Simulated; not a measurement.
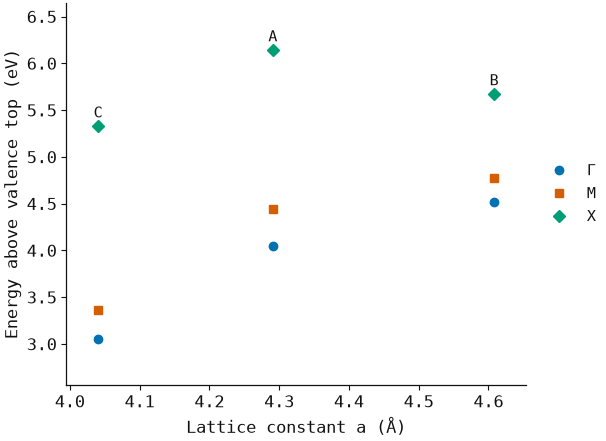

Lowest conduction level at each named k point, counted from the valence-band top at M, for three CsCl-type crystals against the lattice constant, each in a cell relaxed with r2SCAN. All by the program with r2SCAN, without spin-orbit coupling, no moments; potentials: built-in PAW set.

> Which letter is which compound? They are CsI, KI and NaI.

A is KI; B is CsI; C is NaI.

> How does the value at Γ change from Na to Cs?

NaI 3.06, KI 4.04 and CsI 4.52 eV: it rises at each step to the heavier element.

> With the valence top at M, which of these have their lowest conduction level there too?

Not one of them; NaI has it at Γ, KI has it at Γ and CsI has it at Γ.

| compound | a (Å) | k mesh | Γ (eV) | M (eV) | X (eV) |
| --- | --- | --- | --- | --- | --- |
| NaI | 4.041 | 6×6×6 | 3.06 | 3.36 | 5.33 |
| KI | 4.291 | 6×6×6 | 4.04 | 4.45 | 6.15 |
| CsI | 4.608 | 6×6×6 | 4.52 | 4.77 | 5.68 |

The PAW data sets were made with another functional. LDA, GGA and most meta-GGA functionals understate gaps. Spin-orbit coupling is left out, which matters for Cs and I. The usual form of NaI is rocksalt. The usual form of KI is rocksalt.

Time and hardware: 3 timed runs behind this (r2SCAN single point; inputs of 2 atoms) needed 4.1 to 12 s of wall time each, on 2 threads of Arm Neoverse V1 (where recorded). Launch command: `dft run input.yaml --threads 2 --pin off --max-ram 2211MiB --backend cpu --events-out ev --progress --plain --runs-dir out`. Some hosts were shared, so the times are rough. The program was a development build.
